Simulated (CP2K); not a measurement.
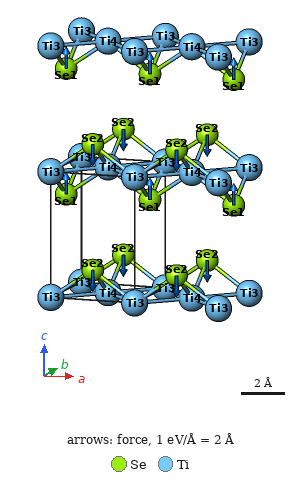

Starting geometry of a crystal of TiSe (set up in P4/nmm) with the computed forces as blue arrows. The picture is a ball-and-stick view of the cell of the calculation, repeated 2 × 1 × 2 with one cell outlined, seen slightly off an axis.

The run lets cell and atoms move.

Level of theory: Kohn-Sham DFT of a periodic cell, LDA, GTH-PADE with UZH-TZVP basis (CP2K).

The input:
```
&GLOBAL
  PROJECT tise_vcrelax
  RUN_TYPE CELL_OPT
  PRINT_LEVEL LOW
&END GLOBAL
&FORCE_EVAL
  METHOD QS
  STRESS_TENSOR ANALYTICAL
  &DFT
    BASIS_SET_FILE_NAME BASIS_MOLOPT_UZH
    POTENTIAL_FILE_NAME GTH_POTENTIALS
    &MGRID
      CUTOFF 450
      REL_CUTOFF 60
      NGRIDS 4
    &END MGRID
    &QS
      METHOD GPW
      EPS_DEFAULT 1.0E-9
      EXTRAPOLATION USE_PREV_P
    &END QS
    &KPOINTS
      SCHEME MONKHORST-PACK 5 5 4
      GAMMA_CENTERED T
    &END KPOINTS
    &SCF
      SCF_GUESS ATOMIC
      EPS_SCF 1.0E-6
      MAX_SCF 100
      ADDED_MOS 20
      CHOLESKY OFF
      EPS_EIGVAL 1.0E-7
      &DIAGONALIZATION ON
        ALGORITHM STANDARD
      &END DIAGONALIZATION
      &MIXING ON
        METHOD BROYDEN_MIXING
        ALPHA 0.4
        BETA 1.5
        NBUFFER 8
      &END MIXING
      &SMEAR ON
        METHOD FERMI_DIRAC
        ELECTRONIC_TEMPERATURE [K] 116.045
      &END SMEAR
    &END SCF
    &XC
      &XC_FUNCTIONAL
        &LDA_X
        &END LDA_X
        &LDA_C_PW
        &END LDA_C_PW
      &END XC_FUNCTIONAL
    &END XC
    &PRINT
      &KPOINTS ON
      &END KPOINTS
      &MULLIKEN ON
        &EACH
          CELL_OPT 0
        &END EACH
        ADD_LAST NUMERIC
      &END MULLIKEN
      &MO ON
        ENERGIES T
        OCCUPATION_NUMBERS T
        &EACH
          QS_SCF 0
          CELL_OPT 0
        &END EACH
        ADD_LAST NUMERIC
      &END MO
      &LOWDIN ON
        &EACH
          CELL_OPT 0
        &END EACH
        ADD_LAST NUMERIC
      &END LOWDIN
      &HIRSHFELD ON
        SHAPE_FUNCTION DENSITY
        &EACH
          CELL_OPT 0
        &END EACH
        ADD_LAST NUMERIC
      &END HIRSHFELD
    &END PRINT
  &END DFT
  &SUBSYS
    &CELL
      ABC 4.1783570000 4.1783570000 5.9844230000
      ALPHA_BETA_GAMMA 90.0000000000 90.0000000000 90.0000000000
      PERIODIC XYZ
    &END CELL
    &COORD
      Se  0.0000000000 2.0891785000 4.5514888192
      Se  2.0891785000 0.0000000000 1.4329341808
      Ti  0.0000000000 0.0000000000 0.0000000000
      Ti  2.0891785000 2.0891785000 0.0000000000
    &END COORD
    &KIND Se
      BASIS_SET TZVP-MOLOPT-PBE-GTH-q6
      POTENTIAL GTH-PADE-q6
    &END KIND
    &KIND Ti
      BASIS_SET TZVP-MOLOPT-PBE-GTH-q12
      POTENTIAL GTH-PADE-q12
    &END KIND
    &PRINT
      &ATOMIC_COORDINATES ON
      &END ATOMIC_COORDINATES
      &CELL ON
      &END CELL
    &END PRINT
  &END SUBSYS
  &PRINT
    &FORCES ON
    &END FORCES
    &STRESS_TENSOR ON
    &END STRESS_TENSOR
  &END PRINT
&END FORCE_EVAL
&MOTION
  &CELL_OPT
    OPTIMIZER BFGS
    MAX_ITER 40
    MAX_FORCE [eV*angstrom^-1] 0.03
    RMS_FORCE [eV*angstrom^-1] 0.03
    MAX_DR 1.0E-2
    RMS_DR 1.0E-2
    EXTERNAL_PRESSURE [bar] 0.0
    PRESSURE_TOLERANCE [bar] 300
    KEEP_SPACE_GROUP T
  &END CELL_OPT
  &PRINT
    &TRAJECTORY ON
    &END TRAJECTORY
    &CELL ON
    &END CELL
    &FORCES ON
    &END FORCES
    &STRESS ON
    &END STRESS
    &RESTART OFF
    &END RESTART
    &RESTART_HISTORY OFF
    &END RESTART_HISTORY
  &END PRINT
&END MOTION
```

Run as
```bash
OMP_NUM_THREADS=1 mpirun -n 3 cp2k.psmp -i tise_vcrelax.inp -o tise_vcrelax.out
```

Question: Is this structure relaxed? If not, where do the atoms go?

Answer: It isn't relaxed: the largest force vector, on Se atoms, is 0.54 eV/Å. Measured relative to the changing cell, the final displacements run against the starting forces (cosine between the two patterns −1.00). The largest moves relative to the cell, 0.15 Å, are those of Se1 and Se2. Se2 goes along +c. Ti stays in place. Cell: a = b 4.178 → 4.076 Å (−2.5 %), c 5.984 → 5.327 Å (−11.0 %). Volume −15.3 %. Near-neighbour distances that change, for instance: Ti3–Ti4 2.955 → 2.882 Å, Se1–Ti3 2.533 → 2.487 Å. The space group stays P4/nmm (No. 129). After 19 geometry steps the energy has fallen by 0.164 eV per cell of the calculation. Largest force component: 0.54 eV/Å at the start, 0.0028 eV/Å at the end.

Limits of the set-up: without a dispersion correction the spacing of layers or molecules that only dispersion holds together is unreliable.

The LDA cell relaxation behind this (4 atoms in its input) took 3.7 min (wall time) on 3 MPI ranks of Arm Neoverse V2. The host was shared with other jobs.
